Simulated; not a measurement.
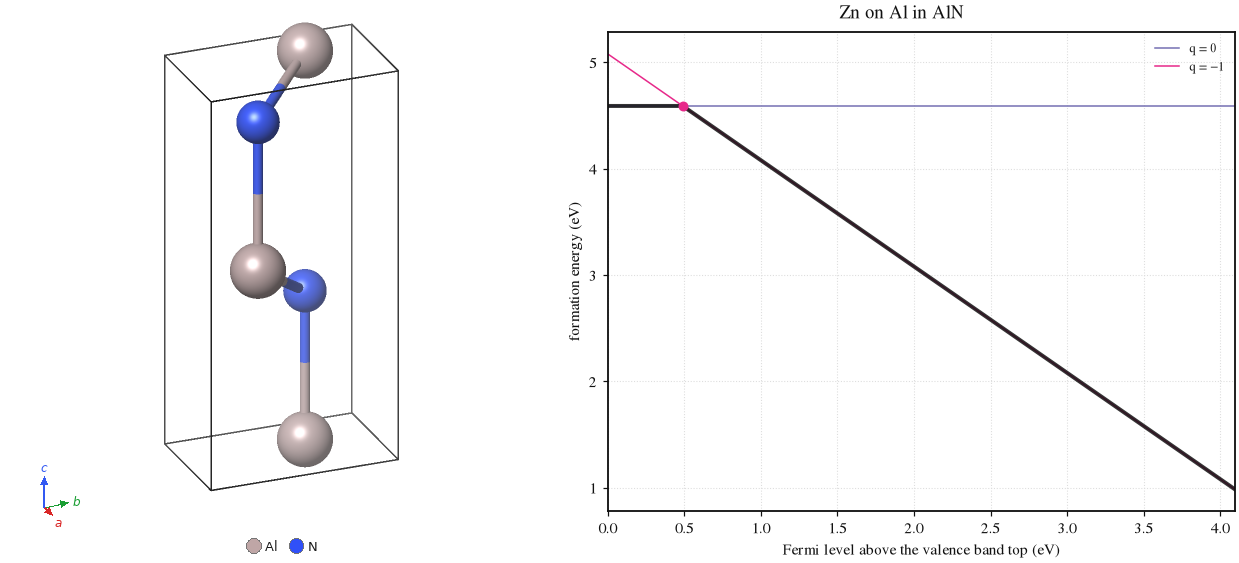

Method: plane-wave DFT with PAW datasets, no spin-orbit coupling: charge states of a defect in a supercell, each relaxed, energies with the Fermi level at the host's valence band top, point-charge and alignment terms added, levels over that top; states with a carrier in a band of the host get no energy and no level, and a charge is named only where none of them lies lower; host gap over the whole zone. Level: PBEsol.

host atoms in supercell 36; wave cutoff 420 eV; k mesh 2×2×2; k shift (0.5, 0.5, 0.5) (mesh steps); xc grid 2; gaussian smearing 0.02 eV; start displacement 0 Å; electrons started on no chosen atoms; host gap 4.095 eV.

Cell as given: a = 3.114 Å, b = 3.114 Å, c = 4.984 Å, α = 90.00°, β = 90.00°, γ = 120.00°; 4 atoms.

Formation energy of each charge state against the Fermi level for Zn on Al in AlN. The thick line follows the lowest charge state; the axis spans the host's computed gap. The cell is drawn beside the plot.

The stable charge changes at 0.49 eV (0/−1) above the valence band top. Of the charges run, the lowest is 0 at the valence band top, −1 at mid-gap and −1 at the conduction band bottom, 4.09 eV higher. With the Fermi level at mid-gap the formation energy is 3.0 eV against the elements' standard states.

Limits of the calculation: no random start, atoms held to the supercell's symmetry; small supercell.

Wall-clock times with 36 atoms in the input: PBEsol single point, 1.1 s; PBEsol relaxation (2 runs), 8.1 to 21 s each. They ran on 8 threads of Arm Neoverse V2. Launch command: `dft run input.yaml --threads 8 --pin off --max-ram 16384MiB --backend cpu --events-out ev --progress --plain --runs-dir out`. The times give a sense of scale, and aren't a controlled comparison. The machines were shared, and the program was a development build.
